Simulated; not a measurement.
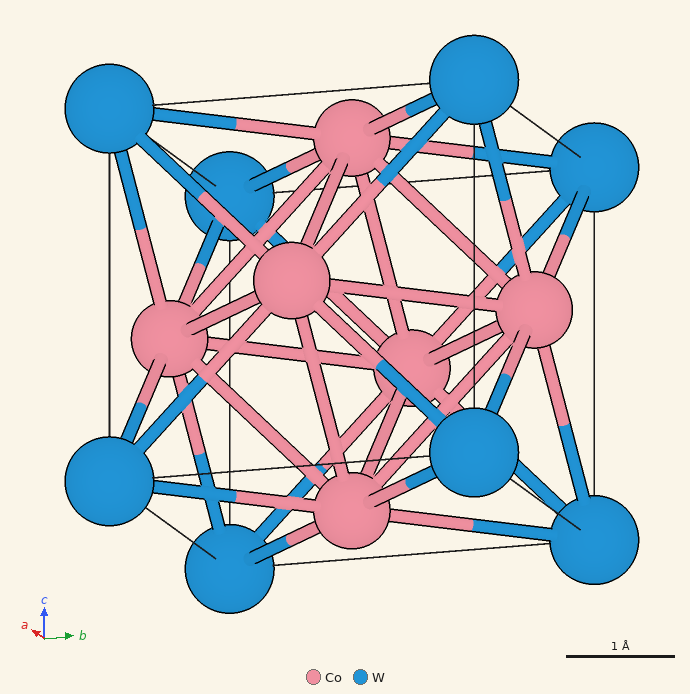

An orthographic ball-and-stick view of the structure, from a general direction. Atoms at the boundary of the conventional unit cell (the box) are drawn once for each face, edge or corner they touch. Cell: a = 3.567 Å, b = 3.567 Å, c = 3.567 Å, α = 90.00°, β = 90.00°, γ = 90.00°.

- The formula is Co3W.
- The atoms follow space group Pm-3m (No. 221); the Bravais lattice is primitive cubic.
- It belongs to the family called Cu₃Au (L1₂) type.
- The cell has 4 atoms, namely 3 Co, 1 W.
- The coordination shell of Co holds eight Co and four W in a cuboctahedral arrangement (about 2.5 Å to Co, 2.5 Å to W). About every W there are twelve Co in a cuboctahedral arrangement at about 2.5 Å.
- The bonds build a three-dimensional framework.

Origin of the cell: a structure listed in the Materials Project. Earlier steps of the study, as a rule a relaxation of our own, may have changed the cell and positions, so they can lie some per cent off the listed ones. It was run through an electronic-structure code as a DFT input.

Cost: the r2SCAN single point behind this (4 atoms in its input) took 40 s on one thread of Intel Xeon 6975P-C (Granite Rapids), with a peak memory of 0.71 GiB. The host was shared, and the program was a development build.
